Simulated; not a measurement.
## FeS: a failed or faulty run and its cure

System: FeS (P4/nmm, 4 atoms in the cell).
Method of run 1: DFT, PBE, dispersion d3bj, plane waves, PAW.

The structure derives from an entry of the Crystallography Open Database. Text and figures count atoms from 1; the logs count them from 0 in places.

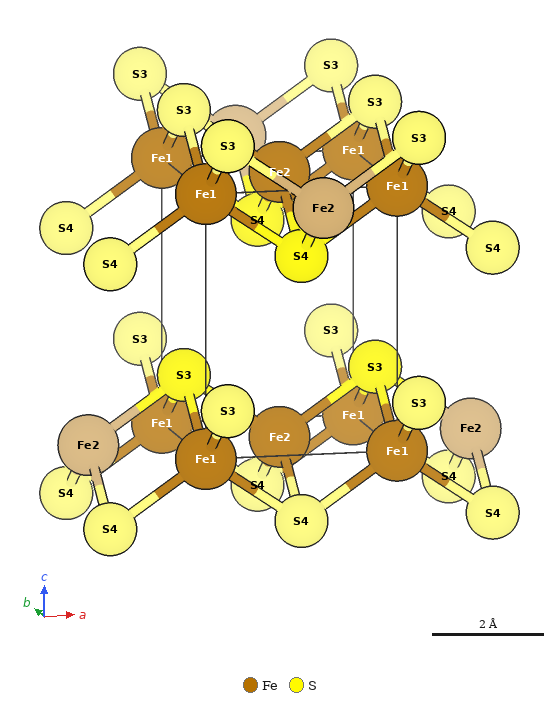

The structure as given in the input (ball-and-stick view of the cell of the calculation, seen slightly off an axis; neighbours outside the cell are drawn fainter; atoms are numbered from 1 in the order of the input). Near neighbours in the crystal (not all of them lie inside the picture): Fe has 4 S at 2.16 Å; S has 4 Fe at 2.16 Å.

**The input, run 1**
```yaml
crystal:
  lattice:
    - [3.5597074801, 0.0, 0.0]
    - [0.0, 3.5597074801, 0.0]
    - [0.0, 0.0, 4.8960440273]
  atoms:
    - { symbol: Fe, position: [0.0, 0.0, 0.0] }
    - { symbol: Fe, position: [0.5, 0.5, 0.0] }
    - { symbol: S, position: [0.0, 0.5, 0.2491090112] }
    - { symbol: S, position: [0.5, 0.0, 0.7508909888] }
basis:
  ecutwfc: 420
kpoints:
  mp_grid: { grid: [12, 12, 10] }
hamiltonian:
  xc: pbe
  dispersion: d3bj
scf:
  max_iter: 50
output:
  forces: true
  eigenvalues: true
  stress: true
relax:
  adjacent_minimum: "off"
  f_tol: 0.005
  max_steps: 80
  cell: { stress_tol: 0.05 }
```

Command:
```bash
dft run input.yaml --threads 1 --pin off --max-ram 2560MiB --backend cpu --events-out ev --progress --plain --runs-dir out
```

Hardware: 1 thread of Intel Xeon (Emerald Rapids), 192 GiB of memory available, shared host.

**Output (run 1)**
```
Error: YAML parse error: `scf.occupations.method` is required: fixed only where the cell keeps a band gap throughout the run, explicit beside scf.occupations.values (under evaluate: without them), else a smearing such as fermi_dirac (scf.occupations.width is optional; its entry in the input reference gives the default)
```

Q: Diagnose this run and give a change of the input that cures it.

A: The input was spoiled on purpose: no occupation method (`scf.occupations`). The program refused the input: “YAML parse error: `scf.occupations.method` is required: fixed only where the cell keeps a band gap throughout the run, explicit beside scf.occupations.values (under evaluate: without them), else a smearing such as fermi_dirac (scf.occupations.width is optional; its entry in the input reference gives the default)”

A run of the same system that converges differs from this input as follows (lines with − go, lines with + come):
```diff
-  max_iter: 50
+  occupations: { method: gaussian, width: 0.1 }
```

**Output, shortened to warnings, some set-up lines, iterations and results (run 2)**
```
Basis set: ecut = 420 eV, 1205 PW (Γ), exchange–correlation on 48×48×72 points (8 copies of the dense FFT grid, shifted against one another)
Symmetry: 16 space group operations
k-points: 168 of 1440
Initial density: superposition of atomic densities (neutral atoms: chi_scale 0, normalization atom), corrected by the library's trained network
[...]
SCF iter   1: F=—  HF=-10768.374337 eV  |F-HF|=—  |Δ(HF+E_count)|=         —  Δρ=6.37e-3  dr2=9.73e-3  ethr=1.77e-3  ⟨swp⟩=5.1  Hψ=18879  notcnv=0
SCF iter   2: F=—  HF=-10768.374852 eV  |F-HF|=—  |Δ(HF+E_count)|=   5.15e-4  Δρ=5.95e-3  dr2=1.19e-2  ethr=2.21e-5  ⟨swp⟩=2.0  Hψ=10281  notcnv=0  defer=69
SCF iter   3: F=—  HF=-10768.371035 eV  |F-HF|=—  |Δ(HF+E_count)|=   3.82e-3  Δρ=2.66e-3  dr2=3.48e-3  ethr=2.21e-5  ⟨swp⟩=2.0  Hψ=8448  notcnv=0  defer=69
SCF iter   4: F=—  HF=-10768.370555 eV  |F-HF|=—  |Δ(HF+E_count)|=   4.80e-4  Δρ=4.13e-4  dr2=4.14e-5  ethr=7.90e-6  ⟨swp⟩=2.0  Hψ=5491  notcnv=0  defer=69
SCF iter   5: F=—  HF=-10768.370605 eV  |F-HF|=—  |Δ(HF+E_count)|=   5.06e-5  Δρ=7.14e-5  dr2=2.44e-6  ethr=9.42e-8  ⟨swp⟩=2.3  Hψ=7386  notcnv=0  defer=69
[... 19 lines ...]
SCF iter   4: F=—  HF=-10768.371216 eV  |F-HF|=—  |Δ(HF+E_count)|=   2.72e-9  Δρ=1.30e-6  dr2=4.59e-10  ethr=4.51e-11  ⟨swp⟩=2.0  Hψ=5586  notcnv=0
SCF iter   5: F=—  HF=-10768.371216 eV  |F-HF|=—  |Δ(HF+E_count)|=  1.22e-10  Δρ=3.24e-7  dr2=4.81e-11  ethr=1.04e-12  ⟨swp⟩=2.3  Hψ=7541  notcnv=0
SCF iter   6: F=-10768.371216 eV  HF=-10768.371216 eV  |F-HF|=5.46e-12  |Δ(HF+E_count)|=  3.64e-12  Δρ=8.58e-8  dr2=4.32e-12  ethr=1.00e-12  ⟨swp⟩=4.0  Hψ=14805  notcnv=0
SCF 4 converged in 6 iterations: F = -10768.371216 eV  dr2 = 4.32e-12
relax step   4: F+E_penalty+E_count = -10768.37121648 eV  Δ(F+E_penalty+E_count) = +3.286e-5 eV  max|allowed force component| = 2.125e-3 eV/Å  Δτ_max = 0.0000 Å  P = +0.007 …
basis re-selected at this cell: Δ(F+E_penalty+E_count) = +3.286e-5 eV, ΔP = -0.000 GPa vs the last step (what re-selecting the basis moved, of the pressure what is left beyond the Pulay correction that the steps carried, after the strain that the cell walked since its last selection, with what the …
SCF converged after 6 iterations
Free energy (F): -10768.371216 eV
Harris-Foulkes:  -10768.371216 eV  (|F-HF|=5.46e-12)
Internal energy: -10768.360410 eV  (E = F + TS)
E sigma→0 (E₀):  -10768.365813 eV
Entropy (-TS):   -0.010807 eV (-2.702 meV/atom)
Fermi energy:    10.959605 eV
--- Per-component energies (eV) ---
  E_band       = -630.249652
  E_kinetic    = 931.770062
  E_local      = -7350.156430  (includes V_loc(G=0)·N_el)
  E_nonlocal   = 488.442950
  E_hartree    = 3194.275956
  E_xc         = -433.758222
  E_vxc        = -483.722722  (∫ρ·V_xc dr)
  E_paw        = -3931.373683  (= ΣΔE_a)
  E_vpaw       = -605.137311  (= ΣTr[D̂ρ^β])
  E_aug_tail   = 0.001678  (compensation charges beyond the density's cutoff)
  E_ewald      = -3666.267259
  E_disp       = -1.295460  (pairwise vdW)
  E_smearing   = -0.010807  (= −TS)
  E_closure    = 0.000000  (closes the sum)
  Σ components = -10768.371216   (vs F -10768.371216, Δ=0.00e0)
--- Forces (eV/Å), atoms counted from 1 ---
  atom   1  Fe    -0.00000000    -0.00000000    -0.00000000
  atom   2  Fe     0.00000000     0.00000000     0.00000000
  atom   3  S     -0.00000000    -0.00000000    -0.00212524
  atom   4  S      0.00000000     0.00000000     0.00212524
  max |Σ_I F_I| component: 5.55e-17 eV/Å
--- Stress (GPa, compression-positive) ---
        0.006667      -0.000000       0.000000
       -0.000000       0.006667       0.000000
        0.000000       0.000000       0.007507
  P = ⅓ Tr σ = 0.0069 GPa (0.069 kbar)
--- Relaxed structure (3 steps of the walk, 3 accepted, 1 SCFs on fresh bases) ---
  F+E_penalty+E_count = -10768.37121648 eV   max|allowed force component| = 2.125e-3 eV/Å   (the final SCF, on the basis selected at the relaxed cell)
  cell:  # Å, volume = 61.8613 Å³
    - [3.5657778702637457, 3.490652000942564e-34, -5.88810756127986e-33]
    - [3.490652000942564e-34, 3.5657778702637457, 6.101876172190297e-34]
    - [-8.098540124059401e-33, 8.39255881422516e-34, 4.865308909279854]
  atoms:
[...]
```

**The two runs side by side**

| quantity | run 1 | run 2 |
| --- | --- | --- |
| outcome | refused | converged |
| free energy per atom (eV) | – | −2692.0928 |
| gap on the mesh (eV) | – | 0.00 |
| pressure (GPa) | – | 0.01 |
| volume per atom (Å³) | – | 15.47 |
| largest force (eV/Å) | – | 0.002 |
| SCF iterations | – | 21 |
| irreducible k-points | – | 168 |

Notes on run 2: The run has no spin polarisation, so a magnetic state may lie lower.
